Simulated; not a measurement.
Consider AlCu.

```cif
data_structure
_symmetry_space_group_name_H-M 'P 1'
_symmetry_Int_Tables_number 1
_cell_length_a 4.2391
_cell_length_b 4.2391
_cell_length_c 2.9975
_cell_angle_alpha 90.000
_cell_angle_beta 90.000
_cell_angle_gamma 90.000
_cell_volume 53.87
loop_
_atom_site_label
_atom_site_type_symbol
_atom_site_fract_x
_atom_site_fract_y
_atom_site_fract_z
_atom_site_occupancy
Al1 Al 0.47641 0.50000 0.93328 1
Al2 Al 0.97641 0.00000 0.93328 1
Cu1 Cu 0.00000 0.50000 0.50000 1
Cu2 Cu 0.50000 0.00000 0.50000 1
```

Space group Cm; a structure from a database of computed crystals, not necessarily the ambient phase; changed on purpose from its base cell (atom 1 (Al) moved by (-0.100, -0.200) A along [1 1 0] and z); not relaxed (largest force 0.9 eV/Å); computed pressure about −3 GPa in this cell; computed without spin polarisation.

Level of theory: DFT PBEsol, scalar-relativistic, plane waves, PAW.

Predict the valence pseudo-density and electron localisation function between the atoms.

Al–Cu (2.40 Å): the density is about 0.34 e/Å³ at the midpoint; the ELF is about 0.45 at the midpoint.

Does the calculation make it a metal, or give it a gap?

It has no gap at the Fermi level in this calculation.

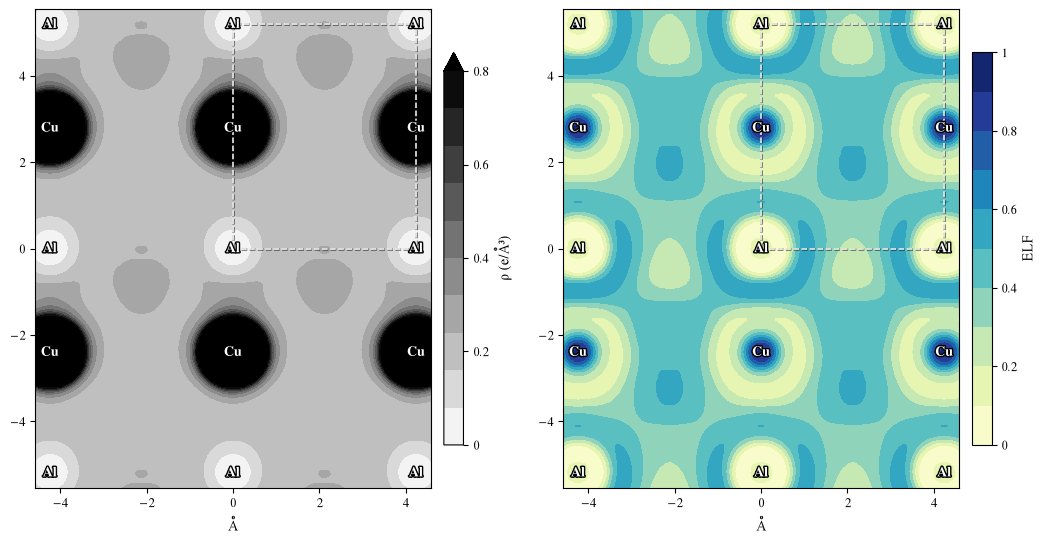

Computed valence pseudo-density and electron localisation function on the (101̄) plane of the conventional cell, in this order. 

The PBEsol single point behind this (2 atoms in its input) took 1.7 min on one thread of Intel Xeon at 2.5 GHz (Skylake/Cascade Lake), with a peak memory of 0.77 GiB. Launch command: `dft run input.yaml --threads 1 --pin off --max-ram 2560MiB --backend cpu --events-out ev --progress --plain --runs-dir out`. The host was shared, and the program was a development build.
